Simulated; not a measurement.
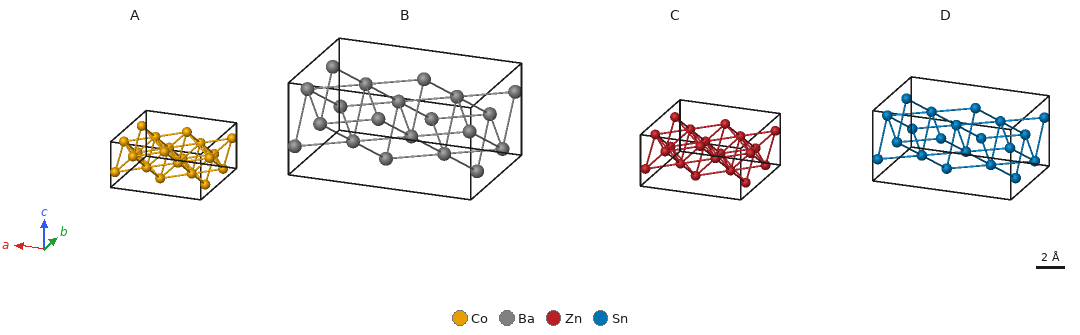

One structure type (space group I4/mmm for the parent) with different elements on its sites, each relaxed in cell and atoms to zero pressure (within 0.1 GPa). A ball-and-stick model of the conventional cell (2 times the calculation's cell), repeated to show the pattern, seen from a free direction. Lengths and directions refer to the drawn axes.

Computed with DFT PBE, scalar-relativistic, plane waves, PAW. Set-up: plane-wave cutoff 420 eV; occupations gaussian; smearing width 0.1 eV. The k-mesh is chosen for each cell (16×16×12, 10×10×6, 16×16×10, 14×14×8). Spin polarisation is switched on in some of the runs only.

Q: Give the formulas, and rank the crystals by volume per atom, smallest first.

A: A = Co (10.9 Å³), C = Zn (15.2 Å³), D = Sn (27.7 Å³), B = Ba (63.2 Å³).

Run times: 4 of the runs behind this (PBE cell relaxation; inputs of 2 atoms) needed 21 s to 2.3 min of wall time each, on 1 to 2 threads (processor not recorded). The program was a development build.
